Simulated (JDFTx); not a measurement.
**Geometry relaxation of SrC2 (part 1 of 3)**

SrC2 (3 atoms in the cell), computed with Kohn-Sham DFT of a periodic cell, r2SCAN, SG15-PBE-1.2, no spin polarisation (JDFTx 1.7.0 (patched build)).

The structure derives from an entry of the Crystallography Open Database.

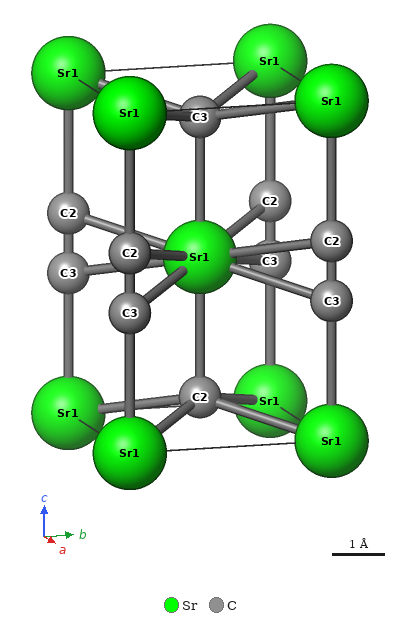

Figure 1. The starting structure (ball-and-stick view of the cell 2 times as large as that of the calculation, set on its symmetry axes, seen slightly off an axis; atoms are numbered from 1 in the order of the input). An atom can appear more than once, as a periodic image. Near neighbours in the periodic cell (some may lie outside the picture): Sr has 10 C at 2.79 to 2.97 Å; C has 1 C at 1.19 Å and 5 Sr at 2.79 to 2.97 Å.

**Results in brief**

| quantity | value |
| --- | --- |
| outcome | converged |
| space group (tolerance 0.01 Å) | I4/mmm (139) |
| electrons treated | 18 |
| free energy | −1157.9937 eV |
| gap on the k-point mesh | 2.06 eV |
| pressure | 0.02 GPa |
| final volume | 57.05 Å³ |
| largest force (length of the vector) at the end | 0.004 eV/Å |
| final cell | a = 4.466 Å, b = 4.466 Å, c = 4.466 Å, α = 125.41°, β = 125.41°, γ = 80.86° |
| hardware | 2 threads of Arm Neoverse V2, 24 GiB of memory available, shared host |

**Notes**

Points of doubt noted for this run: coarse mesh; metagga forces on grid.

**The input**
```
lattice \
   -3.8874500973     3.8874500973     3.8874500973 \
    3.8874500973    -3.8874500973     3.8874500973 \
    6.3929434796     6.3929434796    -6.3929434796
coords-type Cartesian
ion Sr     0.0000000000     0.0000000000     0.0000000000 1
ion C      0.0000000000     0.0000000000     7.5181015320 1
ion C      0.0000000000     0.0000000000     5.2677854272 1

ion-species pseudo/Sr.upf
ion-species pseudo/C.upf
elec-cutoff 50 400
elec-ex-corr mgga-x-r2scan mgga-c-r2scan
kpoint-folding 4 4 4
elec-smearing Fermi 0.0018374661
elec-n-bands 15
electronic-SCF nIterations 100 energyDiffThreshold 1e-09
electronic-minimize nIterations 30 energyDiffThreshold 1e-7
forces-output-coords Cartesian
lattice-minimize nIterations 40 energyDiffThreshold 1e-6

dump-name run.$VAR
dump End Ecomponents EigStats BandEigs Kpoints Forces Stress
```

Command:
```bash
jdftx -c 2 -i SrC2.in -o SrC2.out
```

**The program's output**
```
*************** JDFTx 1.7.0 (patched build) ***************

Input parsed successfully to the following command list (including defaults):
[... the input with its defaults ...]

---------- Setting up symmetries ----------

Non-trivial transmission matrix:
[   1   0   0  ]
[   0   1   0  ]
[   1   1   1  ]
with reduced lattice vectors:
[      0.000000      7.774900      3.887450  ]
[      7.774900      0.000000      3.887450  ]
[      0.000000      0.000000     -6.392943  ]

Found 16 point-group symmetries of the bravais lattice
Found 16 space-group symmetries with basis
Applied RMS atom displacement 4.1074e-17 bohrs to make symmetries exact.

---------- Initializing the Grid ----------
R =
[     -3.88745      3.88745      3.88745  ]
[      3.88745     -3.88745      3.88745  ]
[      6.39294      6.39294     -6.39294  ]
unit cell volume = 386.448
G =
[ 1.26797e-17   0.808137   0.491416  ]
[   0.808137 1.26797e-17   0.491416  ]
[   0.808137   0.808137 9.71493e-18  ]
Minimum fftbox size, Smin = [  76  76  76  ]
Chosen fftbox size, S = [  80  80  80  ]

---------- Initializing tighter grid for wavefunction operations ----------
R =
[     -3.88745      3.88745      3.88745  ]
[      3.88745     -3.88745      3.88745  ]
[      6.39294      6.39294     -6.39294  ]
unit cell volume = 386.448
G =
[ 1.26797e-17   0.808137   0.491416  ]
[   0.808137 1.26797e-17   0.491416  ]
[   0.808137   0.808137 9.71493e-18  ]
Minimum fftbox size, Smin = [  56  56  56  ]
Chosen fftbox size, S = [  56  56  56  ]

---------- Exchange Correlation functional ----------
Initialized LibXC exchange functional 'Re-regularized SCAN exchange by Furness et al'
Initialized LibXC correlation functional 'Re-regularized SCAN correlation by Furness et al'

---------- Setting up pseudopotentials ----------
Width of ionic core gaussian charges (only for fluid interactions / plotting) set to 0

Reading pseudopotential file 'pseudo/Sr.upf':
  'Sr' pseudopotential, 'PBE' functional
  Generated using ONCVPSP code by D. R. Hamann
  10 valence electrons, 0 orbitals, 6 projectors, 602 radial grid points, with lMax = 2
  Core radius for overlap checks: 2.40 bohrs.

Reading pseudopotential file 'pseudo/C.upf':
  'C' pseudopotential, 'PBE' functional
  Generated using ONCVPSP code by D. R. Hamann
  4 valence electrons, 0 orbitals, 4 projectors, 602 radial grid points, with lMax = 1
  Core radius for overlap checks: 1.23 bohrs.

Initialized 2 species with 3 total atoms.

Folded 1 k-points by 4x4x4 to 64 k-points.

---------- Setting up k-points, bands, fillings ----------
Reduced to 13 k-points under symmetry.
Computing the number of bands and number of electrons
Calculating initial fillings.
nElectrons:  18.000000   nBands: 15   nStates: 13

----- Setting up reduced wavefunction bases (one per k-point) -----
average nbasis = 6529.641 , ideal nbasis = 6525.886

---------- Setting up ewald sum ----------
Optimum gaussian width for ewald sums = 2.408994 bohr.
Real space sum over 1573 unit cells with max indices [  5  5  6  ]
Reciprocal space sum over 3375 terms with max indices [  7  7  7  ]

---------- Allocating electronic variables ----------
Initializing wave functions:  (No orbitals for LCAO)  bandwidth-limited random numbers

--------- Lattice Minimization ---------

Setting the auxilliary hamiltonian equal to the subspace hamiltonian.

-------- Electronic minimization -----------
Will mix electronic and kinetic density at each iteration.
	FillingsUpdate:  mu: +0.585513747  nElectrons: 18.000000
	FillingsUpdate:  mu: -0.110256377  nElectrons: 18.000000
SCF: Cycle:  0   F: -40.858270152322760   dF: -1.465e+01   |Residual|: 2.715e+00   |deigs|: 9.214e-01
	FillingsUpdate:  mu: -0.050156138  nElectrons: 18.000000
SCF: Cycle:  1   F: -41.257037265667236   dF: -3.988e-01   |Residual|: 2.528e+00   |deigs|: 2.160e-01
	FillingsUpdate:  mu: +0.164864033  nElectrons: 18.000000
SCF: Cycle:  2   F: -42.396020551045964   dF: -1.139e+00   |Residual|: 5.946e-01   |deigs|: 3.738e-01
	FillingsUpdate:  mu: +0.212335026  nElectrons: 18.000000
SCF: Cycle:  3   F: -42.530076906972575   dF: -1.341e-01   |Residual|: 3.895e-01   |deigs|: 1.295e-01
	FillingsUpdate:  mu: +0.195006086  nElectrons: 18.000000
SCF: Cycle:  4   F: -42.547117008200651   dF: -1.704e-02   |Residual|: 1.415e-01   |deigs|: 2.262e-02
	FillingsUpdate:  mu: +0.188033562  nElectrons: 18.000000
SCF: Cycle:  5   F: -42.542130193336938   dF: +4.987e-03   |Residual|: 1.950e-01   |deigs|: 1.181e-02
	FillingsUpdate:  mu: +0.202392848  nElectrons: 18.000000
SCF: Cycle:  6   F: -42.549340439035795   dF: -7.210e-03   |Residual|: 3.510e-02   |deigs|: 2.312e-02
	FillingsUpdate:  mu: +0.203194305  nElectrons: 18.000000
SCF: Cycle:  7   F: -42.549297109754235   dF: +4.333e-05   |Residual|: 4.138e-02   |deigs|: 2.185e-03
	FillingsUpdate:  mu: +0.200757301  nElectrons: 18.000000
SCF: Cycle:  8   F: -42.549438786770416   dF: -1.417e-04   |Residual|: 1.219e-02   |deigs|: 2.709e-03
	FillingsUpdate:  mu: +0.201377938  nElectrons: 18.000000
SCF: Cycle:  9   F: -42.549447273129573   dF: -8.486e-06   |Residual|: 2.642e-03   |deigs|: 7.353e-04
	FillingsUpdate:  mu: +0.201657402  nElectrons: 18.000000
SCF: Cycle: 10   F: -42.549447031088555   dF: +2.420e-07   |Residual|: 3.450e-03   |deigs|: 2.481e-04
	FillingsUpdate:  mu: +0.201522057  nElectrons: 18.000000
SCF: Cycle: 11   F: -42.549447854528964   dF: -8.234e-07   |Residual|: 6.090e-04   |deigs|: 2.115e-04
	FillingsUpdate:  mu: +0.201490811  nElectrons: 18.000000
SCF: Cycle: 12   F: -42.549447915982896   dF: -6.145e-08   |Residual|: 6.430e-05   |deigs|: 8.068e-05
	FillingsUpdate:  mu: +0.201494070  nElectrons: 18.000000
SCF: Cycle: 13   F: -42.549447924178708   dF: -8.196e-09   |Residual|: 2.660e-05   |deigs|: 9.362e-05
	FillingsUpdate:  mu: +0.201493449  nElectrons: 18.000000
SCF: Cycle: 14   F: -42.549447927572132   dF: -3.393e-09   |Residual|: 2.296e-05   |deigs|: 7.332e-05
	FillingsUpdate:  mu: +0.201494237  nElectrons: 18.000000
SCF: Cycle: 15   F: -42.549447928417280   dF: -8.451e-10   |Residual|: 7.958e-06   |deigs|: 4.897e-05
	FillingsUpdate:  mu: +0.201494301  nElectrons: 18.000000
SCF: Cycle: 16   F: -42.549447928727062   dF: -3.098e-10   |Residual|: 6.797e-06   |deigs|: 8.513e-05
SCF: Converged (|Delta E|<1.000000e-09 for 2 iters).

Setting wave functions to eigenvectors of Hamiltonian
# Lattice vectors:
R =
[     -3.88745      3.88745      3.88745  ]
[      3.88745     -3.88745      3.88745  ]
[      6.39294      6.39294     -6.39294  ]
unit cell volume = 386.448

# Strain tensor in Cartesian coordinates:
[            0            0            0  ]
[            0            0            0  ]
[            0            0            0  ]

# Stress tensor in Cartesian coordinates [Eh/a0^3]:
[   2.6851e-05            0            0  ]
[            0   2.6851e-05            0  ]
[            0            0 -0.000619808  ]

# Ionic positions in cartesian coordinates:
ion Sr   0.000000000000000   0.000000000000000  -0.000000000000000 1
ion C   0.000000000000000  -0.000000000000000   7.518101532000000 1
ion C   0.000000000000000  -0.000000000000000   5.267785427200001 1

# Forces in Cartesian coordinates:
force Sr  -0.000000000000000  -0.000000000000000  -0.000000000000000 1
force C   0.000000000000000  -0.000000000000000   0.111336065987176 1
force C   0.000000000000001   0.000000000000000  -0.111336065987176 1

# Energy components:
   Eewald =      -32.0746023479056248
       EH =        8.6187260171749180
     Eloc =      -30.1030685800094702
      Enl =        1.9636075978019130
      Exc =       -7.8498238652164698
       KE =       16.8957132494281517
-------------------------------------
     Etot =      -42.5494479287265932
       TS =        0.0000000000004719
-------------------------------------
        F =      -42.5494479287270622

LatticeMinimize: Iter:   0  F: -42.549447928727062  |grad|_K:  1.609e-01

-------- Electronic minimization -----------
Will mix electronic and kinetic density at each iteration.
	FillingsUpdate:  mu: +0.201494301  nElectrons: 18.000000
	FillingsUpdate:  mu: +0.210134124  nElectrons: 18.000000
SCF: Cycle:  0   F: -42.512245537017684   dF: -1.547e-01   |Residual|: 4.816e-01   |deigs|: 1.626e-02
	FillingsUpdate:  mu: +0.195981848  nElectrons: 18.000000
SCF: Cycle:  1   F: -42.546594768334423   dF: -3.435e-02   |Residual|: 2.220e-01   |deigs|: 1.965e-02
	FillingsUpdate:  mu: +0.192992717  nElectrons: 18.000000
SCF: Cycle:  2   F: -42.551940579318867   dF: -5.346e-03   |Residual|: 5.463e-02   |deigs|: 1.010e-02
	FillingsUpdate:  mu: +0.195828058  nElectrons: 18.000000
SCF: Cycle:  3   F: -42.552130714538862   dF: -1.901e-04   |Residual|: 1.319e-02   |deigs|: 2.323e-03
	FillingsUpdate:  mu: +0.196120200  nElectrons: 18.000000
SCF: Cycle:  4   F: -42.552144299148082   dF: -1.358e-05   |Residual|: 6.916e-03   |deigs|: 4.237e-04
	FillingsUpdate:  mu: +0.195792777  nElectrons: 18.000000
SCF: Cycle:  5   F: -42.552146076335426   dF: -1.777e-06   |Residual|: 2.179e-03   |deigs|: 2.532e-04
	FillingsUpdate:  mu: +0.196025385  nElectrons: 18.000000
SCF: Cycle:  6   F: -42.552147283710987   dF: -1.207e-06   |Residual|: 1.075e-03   |deigs|: 2.602e-04
	FillingsUpdate:  mu: +0.195997151  nElectrons: 18.000000
SCF: Cycle:  7   F: -42.552147478208553   dF: -1.945e-07   |Residual|: 3.755e-04   |deigs|: 5.036e-05
	FillingsUpdate:  mu: +0.195976817  nElectrons: 18.000000
SCF: Cycle:  8   F: -42.552147509935722   dF: -3.173e-08   |Residual|: 7.309e-05   |deigs|: 2.513e-05
	FillingsUpdate:  mu: +0.195970916  nElectrons: 18.000000
SCF: Cycle:  9   F: -42.552147518795465   dF: -8.860e-09   |Residual|: 6.425e-05   |deigs|: 2.056e-05
	FillingsUpdate:  mu: +0.195976006  nElectrons: 18.000000
SCF: Cycle: 10   F: -42.552147521190570   dF: -2.395e-09   |Residual|: 1.160e-05   |deigs|: 1.150e-05
	FillingsUpdate:  mu: +0.195976012  nElectrons: 18.000000
SCF: Cycle: 11   F: -42.552147521906456   dF: -7.159e-10   |Residual|: 5.094e-06   |deigs|: 8.053e-06
	FillingsUpdate:  mu: +0.195975951  nElectrons: 18.000000
SCF: Cycle: 12   F: -42.552147522167459   dF: -2.610e-10   |Residual|: 3.908e-06   |deigs|: 1.495e-05
SCF: Converged (|Delta E|<1.000000e-09 for 2 iters).

Setting wave functions to eigenvectors of Hamiltonian
# Lattice vectors:
R =
[     -3.88677      3.88677      3.88677  ]
[      3.88677     -3.88677      3.88677  ]
[      6.41887      6.41887     -6.41887  ]
unit cell volume = 387.878

# Strain tensor in Cartesian coordinates:
[ -0.000175666            0            0  ]
[            0 -0.000175666            0  ]
[            0            0   0.00405494  ]

# Stress tensor in Cartesian coordinates [Eh/a0^3]:
[  4.58632e-06            0            0  ]
[            0  4.58632e-06            0  ]
[            0            0   0.00037867  ]

# Ionic positions in cartesian coordinates:
ion Sr   0.000000000000000   0.000000000000000  -0.000000000000000 1
ion C   0.000000000000000  -0.000000000000000   7.648992499991088 1
ion C  -0.000000000000000   0.000000000000000   5.188740502889907 1

# Forces in Cartesian coordinates:
force Sr  -0.000000000000000  -0.000000000000000  -0.000000000000000 1
force C  -0.000000000000000  -0.000000000000000  -0.066626055481953 1
force C   0.000000000000000  -0.000000000000000   0.066626055481953 1

# Energy components:
   Eewald =      -32.5108389482373923
       EH =        8.2467047796796784
     Eloc =      -29.0596633115805645
      Enl =        2.0099727588973839
      Exc =       -7.7712060723949383
       KE =       16.5328832714940219
-------------------------------------
     Etot =      -42.5521475221418157
       TS =        0.0000000000256412
-------------------------------------
        F =      -42.5521475221674592

LatticeMinimize: Iter:   1  F: -42.552147522167459  |grad|_K:  9.636e-02  alpha:  8.982e-01  linmin:  5.638e-01

-------- Electronic minimization -----------
Will mix electronic and kinetic density at each iteration.
	FillingsUpdate:  mu: +0.195975951  nElectrons: 18.000000
	FillingsUpdate:  mu: +0.194304197  nElectrons: 18.000000
SCF: Cycle:  0   F: -42.551086005713834   dF: -1.979e-02   |Residual|: 1.628e-01   |deigs|: 1.902e-03
	FillingsUpdate:  mu: +0.197693236  nElectrons: 18.000000
SCF: Cycle:  1   F: -42.554501501893370   dF: -3.415e-03   |Residual|: 7.914e-02   |deigs|: 6.900e-03
	FillingsUpdate:  mu: +0.199383101  nElectrons: 18.000000
SCF: Cycle:  2   F: -42.555257713781657   dF: -7.562e-04   |Residual|: 1.713e-02   |deigs|: 4.851e-03
	FillingsUpdate:  mu: +0.197800600  nElectrons: 18.000000
SCF: Cycle:  3   F: -42.555288176282815   dF: -3.046e-05   |Residual|: 1.152e-02   |deigs|: 1.915e-03
	FillingsUpdate:  mu: +0.198073755  nElectrons: 18.000000
SCF: Cycle:  4   F: -42.555306211951851   dF: -1.804e-05   |Residual|: 2.341e-03   |deigs|: 6.308e-04
	FillingsUpdate:  mu: +0.198240388  nElectrons: 18.000000
SCF: Cycle:  5   F: -42.555306658551494   dF: -4.466e-07   |Residual|: 2.291e-03   |deigs|: 2.138e-04
	FillingsUpdate:  mu: +0.198102244  nElectrons: 18.000000
SCF: Cycle:  6   F: -42.555307690011013   dF: -1.031e-06   |Residual|: 4.230e-04   |deigs|: 1.524e-04
	FillingsUpdate:  mu: +0.198089908  nElectrons: 18.000000
SCF: Cycle:  7   F: -42.555307729388772   dF: -3.938e-08   |Residual|: 8.494e-05   |deigs|: 1.679e-05
	FillingsUpdate:  mu: +0.198084999  nElectrons: 18.000000
SCF: Cycle:  8   F: -42.555307737329237   dF: -7.940e-09   |Residual|: 7.685e-05   |deigs|: 1.021e-05
	FillingsUpdate:  mu: +0.198086455  nElectrons: 18.000000
SCF: Cycle:  9   F: -42.555307739831335   dF: -2.502e-09   |Residual|: 5.159e-05   |deigs|: 8.494e-06
	FillingsUpdate:  mu: +0.198088196  nElectrons: 18.000000
SCF: Cycle: 10   F: -42.555307740693578   dF: -8.622e-10   |Residual|: 1.700e-05   |deigs|: 9.029e-06
	FillingsUpdate:  mu: +0.198088823  nElectrons: 18.000000
SCF: Cycle: 11   F: -42.555307740922672   dF: -2.291e-10   |Residual|: 4.541e-06   |deigs|: 9.651e-06
SCF: Converged (|Delta E|<1.000000e-09 for 2 iters).

Setting wave functions to eigenvectors of Hamiltonian
# Lattice vectors:
R =
[      -3.8868       3.8868       3.8868  ]
[       3.8868      -3.8868       3.8868  ]
[      6.40935      6.40935     -6.40935  ]
unit cell volume = 387.31
```
